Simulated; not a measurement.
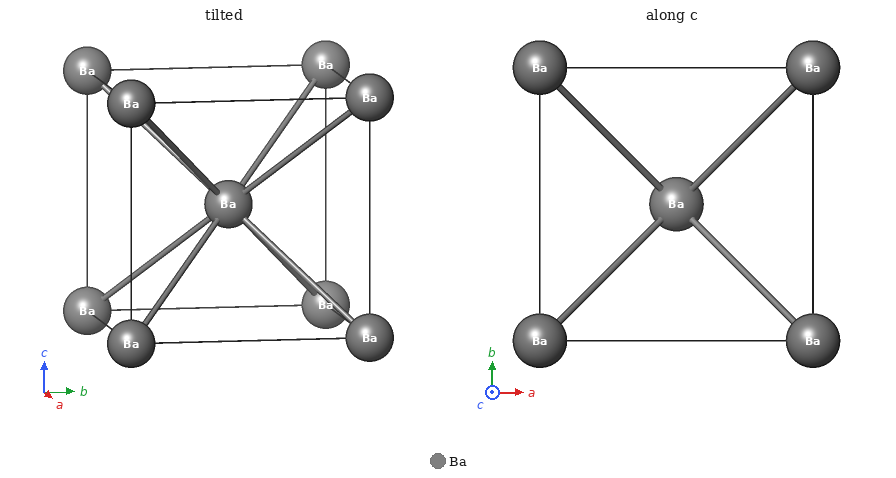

Crystal structure, ball-and-stick style, seen slightly off an axis and along the c axis. The parallelepiped is the conventional unit cell. Cell: a = 5.043 Å, b = 5.043 Å, c = 5.043 Å, α = 90.00°, β = 90.00°, γ = 90.00°.

What can be read from this drawing?

- The element is barium.
- It is body-centred cubic, space group Im-3m (No. 229).
- This arrangement goes by the name body-centred cubic (W type).
- The cell holds two atoms.
- About every Ba there are eight Ba in a cubic arrangement at about 4.4 Å.
- The bonds build a three-dimensional framework.

The initial geometry was a measured structure from the Crystallography Open Database. The cell was then strained or its atoms displaced on purpose. A calculation with the program used it as input.

The PBE single point behind this took 4 s (wall time) on one thread (processor not recorded). Launch command: `dft run input.yaml --threads 1 --pin off --max-ram 1331MiB --backend cpu --events-out ev --progress --plain --runs-dir out`. The program was a development build.
